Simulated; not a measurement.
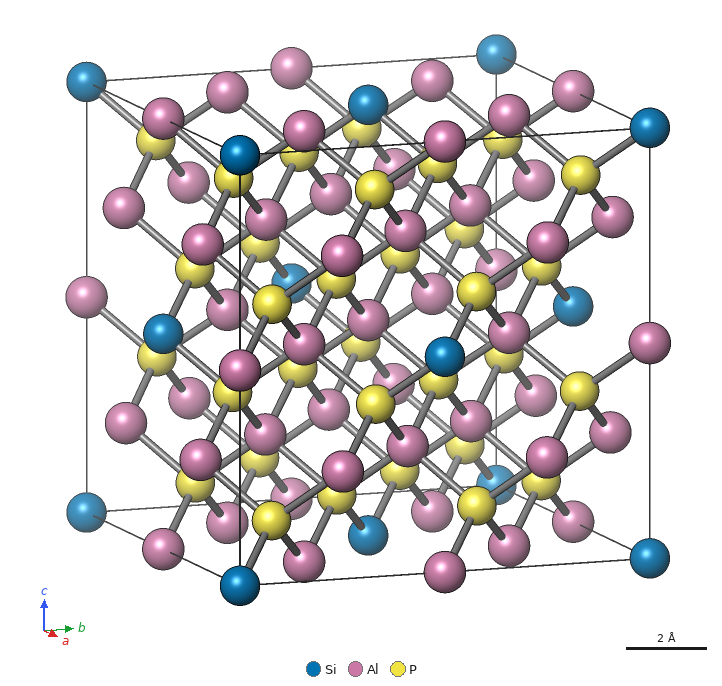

Ball-and-stick representation of a periodic structure, projected slightly off an axis. The wireframe shows the conventional unit cell.

The composition is Al7SiP8.

**What lies around Al?**

Four P in a tetrahedral arrangement at about 2.4 Å.

**Describe the bonded network.**

The bonds build a three-dimensional framework.

Origin of the cell: a structure listed in the Materials Project, repeated into a supercell with a point defect put in. The atoms were relaxed in a fixed cell with DFT PBE, scalar-relativistic, plane waves, PAW.

Timing: the PBE relaxation behind this (16 atoms in its input) took 8.9 s (wall time) on 4 threads of Arm Neoverse V1, with a peak memory of 0.72 GiB. The host was shared with other jobs. The program was a development build.
